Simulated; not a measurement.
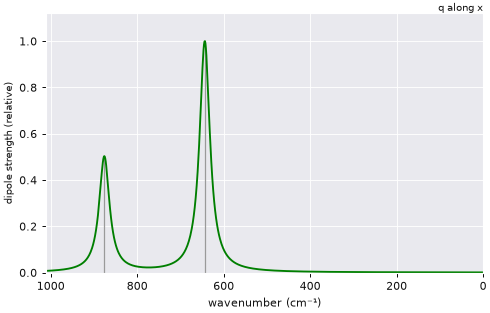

The figure shows the polar optical modes, transverse and longitudinal, approaching the zone centre along x. Lines are broadened by Lorentzians of 29 cm⁻¹ full width; the spectrum is scaled to its strongest line.

How it was computed, with an electronic-structure code: optical phonons of an insulator on the approach to the zone centre along x, y and z with the field of polar modes, imaginary frequencies are negative; plane waves with PAW datasets. Level: PBEsol, no spin polarisation.

Q: For which of these solids was it computed?
A. CaF₂, Fm-3m (No. 225), 13.5 Å³/atom
B. AlN, F-43m (No. 216), 10.5 Å³/atom
C. BN, F-43m (No. 216), 5.9 Å³/atom

A: B, AlN: strongest line at 643.8, highest clear line at 876.1 cm⁻¹. The others give: BN, strongest line at 1043.2, highest clear line at 1274.7 cm⁻¹; CaF₂, strongest line at 235.4, highest clear line at 454.5 cm⁻¹.

Cost: 3 timed runs behind this (PBEsol phonon) took 12 to 31 s of wall time each, on one thread of Arm Neoverse V1. The hosts were shared, and the program was a development build.
